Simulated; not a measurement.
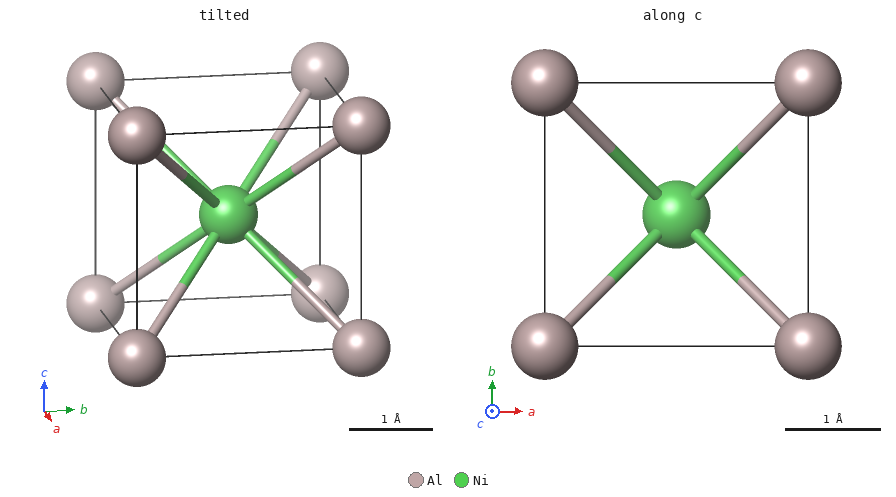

An orthographic ball-and-stick view of the structure, slightly off an axis and along the c axis. Thin lines show the unit cell, with boundary atoms drawn in all their periodic places.

AlNi, a = 2.77 Å, b = 2.77 Å, c = 2.78 Å, α = 90.00°, β = 90.00°, γ = 90.00°.

Method used: DFT PBEsol, scalar-relativistic, plane waves, PAW. It ran with an energy cutoff of 420 eV, Brillouin-zone sampling on a 20×20×20 mesh, Gaussian smearing of 0.15 eV, no spin polarisation (a spin-restricted run, not always the ground state).

Question: Is the electronic structure metallic or gapped?

Answer: No gap: in this calculation bands cross the Fermi level.

Question: Which way would the volume go on relaxing?

Answer: The computed pressure is 19.3 GPa (compressed: it would expand).

The initial geometry was a structure listed in the Materials Project. The cell was then strained or its atoms displaced on purpose. It was run through an electronic-structure code as a DFT input.

At this level of theory the run's own cell isn't at rest (compressed, at 19 GPa), so its distances can differ from those at equilibrium, the more so the softer the solid.

The PBEsol single point behind this (2 atoms in its input) needed 10 s of wall time on 2 threads of Arm Neoverse V2, with a peak memory of 0.62 GiB. Launch command: `dft run input.yaml --threads 2 --pin off --max-ram 5120MiB --backend cpu --events-out ev --progress --plain --runs-dir out`. The host was shared, so the time is rough. The program was a development build.
